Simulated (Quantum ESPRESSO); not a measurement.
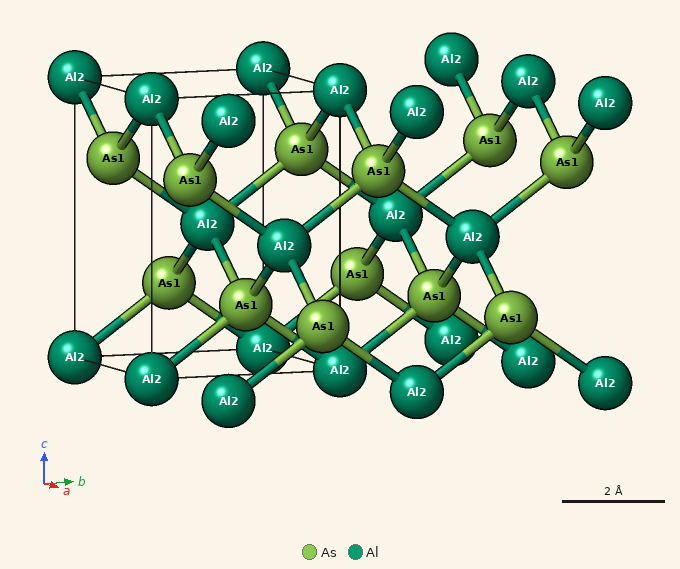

Figure 1. The starting structure (ball-and-stick view of the cell 2 times as large as that of the calculation, set on its symmetry axes, repeated 2 × 2 × 1, seen slightly off an axis; atoms are numbered from 1 in the order of the input). An atom can appear more than once, as a periodic image.

# Geometry relaxation of AlAs (part 1 of 2)

- system: AlAs (I-4m2, 2 atoms in the cell)
- method: Kohn-Sham DFT of a periodic cell, PBE, SSSP 1.3 efficiency PBE, no spin polarisation (Quantum ESPRESSO 7.5)

The structure derives from an entry of the Crystallography Open Database.

**Input**
```
&CONTROL
  calculation = 'relax'
  prefix = 'pwscf'
  outdir = './tmp'
  pseudo_dir = './pseudo'
  tprnfor = .true.
  tstress = .true.
  disk_io = 'low'
  nstep = 40
  forc_conv_thr = 0.0004
  etot_conv_thr = 1d-05
/
&SYSTEM
  ibrav = 0
  nat = 2
  ntyp = 2
  ecutwfc = 55
  ecutrho = 440
  nbnd = 9
  occupations = 'smearing'
  smearing = 'fd'
  degauss = 0.00367493
/
&ELECTRONS
  conv_thr = 4d-10
  electron_maxstep = 120
  mixing_beta = 0.5
/
&IONS
  ion_dynamics = 'bfgs'
/
ATOMIC_SPECIES
As    74.9216 As.pbe-n-rrkjus_psl.0.2.UPF
Al    26.9815 Al.pbe-n-kjpaw_psl.1.0.0.UPF
CELL_PARAMETERS bohr
   0.0000000000    5.3486808231    5.3486808231
   5.2417072067    0.0000000000    5.3486808231
   5.2417072067    5.3486808231    0.0000000000
ATOMIC_POSITIONS bohr
As     7.8625608100    8.0230212347    8.0230212347
Al     0.0000000000    0.0000000000    0.0000000000
K_POINTS automatic
8 8 8 0 0 0
```

Hardware: 1 thread of Arm Neoverse V2, 24 GiB of memory available, shared host.

Launch command:
```bash
OMP_NUM_THREADS=1 pw.x -in pw.in > pw.out
```

**Output**
```
This program is part of the open-source Quantum ESPRESSO suite
     for quantum simulation of materials; please cite
         "P. Giannozzi et al., J. Phys.:Condens. Matter 21 395502 (2009);
         "P. Giannozzi et al., J. Phys.:Condens. Matter 29 465901 (2017);
         "P. Giannozzi et al., J. Chem. Phys. 152 154105 (2020);
          URL
     in publications or presentations arising from this work. More details at

     file Al.pbe-n-kjpaw_psl.1.0.0.UPF: wavefunction(s)  3S 3P renormalized
     Message from routine setup:
     using ibrav=0 with symmetry is DISCOURAGED, use correct ibrav instead

     G-vector sticks info
     --------------------
     sticks:   dense  smooth     PW     G-vecs:    dense   smooth      PW
     Sum        1703     851    253                46687    16529    2725

     Using Slab Decomposition

     bravais-lattice index     =            0
     lattice parameter (alat)  =       7.5642  a.u.
     unit-cell volume          =     299.9136 (a.u.)^3
     number of atoms/cell      =            2
     number of atomic types    =            2
     number of electrons       =         8.00
     number of Kohn-Sham states=            9
     kinetic-energy cutoff     =      55.0000  Ry
     charge density cutoff     =     440.0000  Ry
     scf convergence threshold =      4.0E-10
     mixing beta               =       0.5000
     number of iterations used =            8  plain     mixing
     energy convergence thresh.=      1.0E-05
     force convergence thresh. =      4.0E-04
     Exchange-correlation= SLA  PW   PBX  PBC
                           (   1   4   3   4   0   0   0)
     nstep                     =           40

     celldm(1)=   7.564177  celldm(2)=   0.000000  celldm(3)=   0.000000
     celldm(4)=   0.000000  celldm(5)=   0.000000  celldm(6)=   0.000000

     crystal axes: (cart. coord. in units of alat)
               a(1) = (   0.000000   0.707107   0.707107 )
               a(2) = (   0.692965   0.000000   0.707107 )
               a(3) = (   0.692965   0.707107   0.000000 )

     reciprocal axes: (cart. coord. in units 2 pi/alat)
               b(1) = ( -0.721538  0.707107  0.707107 )
               b(2) = (  0.721538 -0.707107  0.707107 )
               b(3) = (  0.721538  0.707107 -0.707107 )

     PseudoPot. # 1 for As read from file:
     As.pbe-n-rrkjus_psl.0.2.UPF
     Pseudo is Ultrasoft + core correction, Zval =  5.0
     Generated using "atomic" code by A. Dal Corso  v.5.0.99 svn rev. 10869
     Using radial grid of 1209 points,  4 beta functions with:
                l(1) =   0
                l(2) =   0
                l(3) =   1
                l(4) =   1
     Q(r) pseudized with 0 coefficients

     PseudoPot. # 2 for Al read from file:
     Al.pbe-n-kjpaw_psl.1.0.0.UPF
     Pseudo is Projector augmented-wave + core cor, Zval =  3.0
     Generated using "atomic" code by A. Dal Corso  v.5.1
     Shape of augmentation charge: PSQ
     Using radial grid of 1135 points,  6 beta functions with:
                l(1) =   0
                l(2) =   0
                l(3) =   1
                l(4) =   1
                l(5) =   2
                l(6) =   2
     Q(r) pseudized with 0 coefficients

     atomic species   valence    mass     pseudopotential
     As                5.00    74.92160     As( 1.00)
     Al                3.00    26.98150     Al( 1.00)

      8 Sym. Ops. (no inversion) found

   Cartesian axes

     site n.     atom                  positions (alat units)
         1        As     tau(   1) = (   1.0394470   1.0606602   1.0606602  )
         2        Al     tau(   2) = (   0.0000000   0.0000000   0.0000000  )

     number of k points=    59  Fermi-Dirac smearing, width (Ry)=  0.0037
                       cart. coord. in units 2pi/alat
        k(    1) = (   0.0000000   0.0000000   0.0000000), wk =   0.0039062
        k(    2) = (   0.0901922   0.0883883  -0.0883883), wk =   0.0312500
        k(    3) = (   0.1803844   0.1767767  -0.1767767), wk =   0.0312500
        k(    4) = (   0.2705766   0.2651650  -0.2651650), wk =   0.0312500
        k(    5) = (  -0.3607688  -0.3535534   0.3535534), wk =   0.0156250
        k(    6) = (   0.1803844   0.0000000   0.0000000), wk =   0.0078125
        k(    7) = (   0.2705766   0.0883883  -0.0883883), wk =   0.0312500
        k(    8) = (   0.3607688   0.1767767  -0.1767767), wk =   0.0312500
        k(    9) = (  -0.2705766  -0.4419417   0.4419417), wk =   0.0312500
        k(   10) = (  -0.1803844  -0.3535534   0.3535534), wk =   0.0312500
        k(   11) = (  -0.0901922  -0.2651650   0.2651650), wk =   0.0312500
        k(   12) = (   0.0000000  -0.1767767   0.1767767), wk =   0.0156250
        k(   13) = (   0.3607688   0.0000000   0.0000000), wk =   0.0078125
        k(   14) = (   0.4509610   0.0883883  -0.0883883), wk =   0.0312500
        k(   15) = (  -0.1803844  -0.5303301   0.5303301), wk =   0.0312500
        k(   16) = (  -0.0901922  -0.4419417   0.4419417), wk =   0.0312500
        k(   17) = (   0.0000000  -0.3535534   0.3535534), wk =   0.0156250
        k(   18) = (   0.5411531  -0.0000000   0.0000000), wk =   0.0078125
        k(   19) = (  -0.0901922  -0.6187184   0.6187184), wk =   0.0312500
        k(   20) = (   0.0000000  -0.5303301   0.5303301), wk =   0.0156250
        k(   21) = (  -0.7215375   0.0000000   0.0000000), wk =   0.0039062
        k(   22) = (   0.0000000   0.1767767   0.0000000), wk =   0.0156250
        k(   23) = (   0.0901922   0.2651650  -0.0883883), wk =   0.0625000
        k(   24) = (   0.1803844   0.3535534  -0.1767767), wk =   0.0625000
        k(   25) = (  -0.4509610  -0.2651650   0.4419417), wk =   0.0625000
        k(   26) = (  -0.3607688  -0.1767767   0.3535534), wk =   0.0625000
        k(   27) = (  -0.2705766  -0.0883883   0.2651650), wk =   0.0625000
        k(   28) = (  -0.1803844   0.0000000   0.1767767), wk =   0.0312500
        k(   29) = (   0.3607688   0.1767767   0.0000000), wk =   0.0312500
        k(   30) = (  -0.2705766  -0.4419417   0.6187184), wk =   0.0625000
        k(   31) = (  -0.1803844  -0.3535534   0.5303301), wk =   0.0625000
        k(   32) = (  -0.0901922  -0.2651650   0.4419417), wk =   0.0625000
        k(   33) = (   0.0000000  -0.1767767   0.3535534), wk =   0.0312500
        k(   34) = (  -0.1803844  -0.5303301   0.7071068), wk =   0.0312500
        k(   35) = (  -0.0901922  -0.4419417   0.6187184), wk =   0.0625000
        k(   36) = (   0.0000000  -0.3535534   0.5303301), wk =   0.0312500
        k(   37) = (  -0.7215375   0.1767767  -0.0000000), wk =   0.0156250
        k(   38) = (   0.0000000   0.3535534   0.0000000), wk =   0.0156250
        k(   39) = (   0.0901922   0.4419417  -0.0883883), wk =   0.0625000
        k(   40) = (  -0.5411531  -0.1767767   0.5303301), wk =   0.0625000
        k(   41) = (  -0.4509610  -0.0883883   0.4419417), wk =   0.0625000
        k(   42) = (  -0.3607688   0.0000000   0.3535534), wk =   0.0312500
        k(   43) = (   0.1803844   0.3535534   0.0000000), wk =   0.0312500
        k(   44) = (  -0.4509610  -0.2651650   0.6187184), wk =   0.0625000
        k(   45) = (  -0.3607688  -0.1767767   0.5303301), wk =   0.0312500
        k(   46) = (  -0.1803844  -0.3535534   0.7071068), wk =   0.0312500
        k(   47) = (  -0.0901922  -0.2651650   0.6187184), wk =   0.0625000
        k(   48) = (   0.0000000  -0.1767767   0.5303301), wk =   0.0312500
        k(   49) = (  -0.7215375   0.3535534   0.0000000), wk =   0.0156250
        k(   50) = (  -0.0000000   0.5303301   0.0000000), wk =   0.0156250
        k(   51) = (  -0.6313453  -0.0883883   0.6187184), wk =   0.0625000
        k(   52) = (  -0.5411531   0.0000000   0.5303301), wk =   0.0312500
        k(   53) = (  -0.5411531  -0.1767767   0.7071068), wk =   0.0312500
        k(   54) = (  -0.4509610  -0.0883883   0.6187184), wk =   0.0625000
        k(   55) = (  -0.3607688   0.0000000   0.5303301), wk =   0.0312500
        k(   56) = (  -0.7215375   0.5303301   0.0000000), wk =   0.0156250
        k(   57) = (   0.0000000  -0.7071068   0.0000000), wk =   0.0078125
        k(   58) = (   0.1803844  -0.7071068  -0.0000000), wk =   0.0156250
        k(   59) = (   0.3607688  -0.7071068   0.0000000), wk =   0.0078125

     Dense  grid:    46687 G-vectors     FFT dimensions: (  54,  50,  50)

     Smooth grid:    16529 G-vectors     FFT dimensions: (  36,  36,  36)

     Initial potential from superposition of free atoms

     starting charge       7.9975, renormalised to       8.0000
     Starting wfcs are    8 randomized atomic wfcs +    1 random wfcs

     Self-consistent Calculation

     iteration #  1     ecut=    55.00 Ry     beta= 0.50
     Davidson diagonalization with overlap
     ethr =  1.00E-02,  avg # of iterations =  5.6

     Threshold (ethr) on eigenvalues was too large:
     Diagonalizing with lowered threshold

     Davidson diagonalization with overlap
     ethr =  8.11E-04,  avg # of iterations =  1.3

     total energy              =     -57.76443557 Ry
     estimated scf accuracy    <       0.06526160 Ry

     iteration #  2     ecut=    55.00 Ry     beta= 0.50
     Davidson diagonalization with overlap
     ethr =  8.16E-04,  avg # of iterations =  1.1

     total energy              =     -57.77075361 Ry
     estimated scf accuracy    <       0.00630881 Ry

     iteration #  3     ecut=    55.00 Ry     beta= 0.50
     Davidson diagonalization with overlap
     ethr =  7.89E-05,  avg # of iterations =  2.8

     total energy              =     -57.77090107 Ry
     estimated scf accuracy    <       0.00091166 Ry

     iteration #  4     ecut=    55.00 Ry     beta= 0.50
     Davidson diagonalization with overlap
     ethr =  1.14E-05,  avg # of iterations =  3.6

     total energy              =     -57.77093354 Ry
     estimated scf accuracy    <       0.00000927 Ry

     iteration #  5     ecut=    55.00 Ry     beta= 0.50
     Davidson diagonalization with overlap
     ethr =  1.16E-07,  avg # of iterations =  2.6

     total energy              =     -57.77093585 Ry
     estimated scf accuracy    <       0.00000089 Ry

     iteration #  6     ecut=    55.00 Ry     beta= 0.50
     Davidson diagonalization with overlap
     ethr =  1.12E-08,  avg # of iterations =  1.5

     total energy              =     -57.77093598 Ry
     estimated scf accuracy    <       0.00000003 Ry

     iteration #  7     ecut=    55.00 Ry     beta= 0.50
     Davidson diagonalization with overlap
     ethr =  3.41E-10,  avg # of iterations =  2.6

     total energy              =     -57.77093599 Ry
     estimated scf accuracy    <       0.00000001 Ry

     iteration #  8     ecut=    55.00 Ry     beta= 0.50
     Davidson diagonalization with overlap
     ethr =  1.49E-10,  avg # of iterations =  1.2

     End of self-consistent calculation

          k = 0.0000 0.0000 0.0000 (  2069 PWs)   bands (ev):

    -6.9104   5.0352   5.0352   5.1320   7.2918   9.3734   9.4062   9.4062
    14.1644

          k = 0.0902 0.0884-0.0884 (  2065 PWs)   bands (ev):

    -6.7535   3.6383   4.8612   4.9457   7.9968   9.6646   9.6911   9.8582
    13.3919

          k = 0.1804 0.1768-0.1768 (  2057 PWs)   bands (ev):

    -6.3171   1.6459   4.5198   4.6413   7.7691   9.9834  10.0630  11.6643
    13.4077

          k = 0.2706 0.2652-0.2652 (  2063 PWs)   bands (ev):

    -5.7495   0.0620   4.2483   4.4005   7.4094   9.8069   9.9702  12.8971
    14.7012

          k =-0.3608-0.3536 0.3536 (  2066 PWs)   bands (ev):
```

The PBE relaxation behind this (2 atoms in its input) took 18 s of wall time on one thread of Arm Neoverse V2. The machine was shared, so the time is rough.
